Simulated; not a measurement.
Read the following structure.

```yaml
crystal:
  lattice:
    - [4.08975, 0.00000, 0.00000]
    - [-2.04487, 3.54183, 0.00000]
    - [0.00000, 0.00000, 5.37700]
  atoms:
    - { symbol: Te, position: [0.33333, 0.66667, 0.25000] }
    - { symbol: Te, position: [0.66667, 0.33333, 0.75000] }
    - { symbol: Rh, position: [0.00000, 0.00000, 0.00000] }
    - { symbol: Rh, position: [0.00000, 0.00000, 0.50000] }
```

### Describe what this structure looks like.

The stoichiometry is TeRh. Space group: P6_3/mmc (No. 194). Lattice: primitive hexagonal. This arrangement goes by the name nickel arsenide (NiAs) type. Atoms per cell: 4 (2 Te, 2 Rh). Te is surrounded by six Rh at 2.72 Å. Some metal-metal contacts may not be counted. The bonds build a three-dimensional framework.

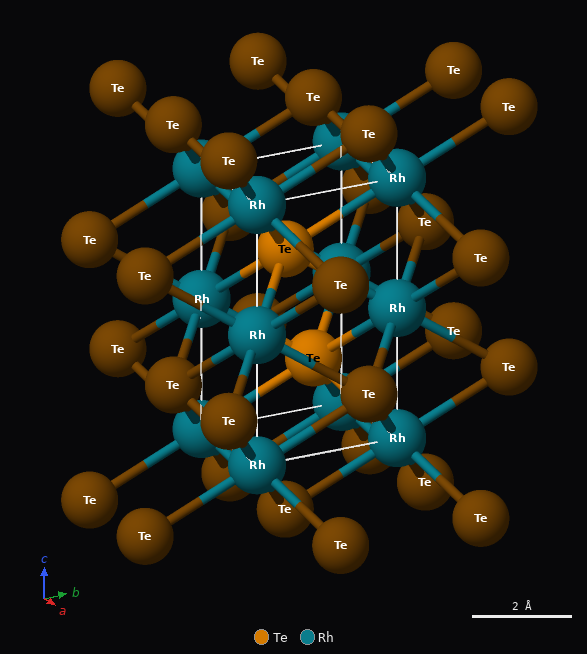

A ball-and-stick picture of a crystal structure, seen slightly off an axis. Lines trace the edges of the conventional unit cell. Bonds that leave the box are completed with the atoms at their other ends, in fainter colours. Colours: tellurium orange, rhodium blue.

Starting structure: a structure as deposited in the Crystallography Open Database. The cell was then strained or its atoms displaced on purpose. An electronic-structure calculation with the program was run on it.

Cost: the PBEsol single point behind this (4 atoms in its input) took 20 s of wall time on one thread of Arm Neoverse V1, with a peak memory of 0.47 GiB. Launch command: `dft run input.yaml --threads 1 --pin off --max-ram 2560MiB --backend cpu --events-out ev --progress --plain --runs-dir out`. The host was shared, so the time is rough. The program was a development build.
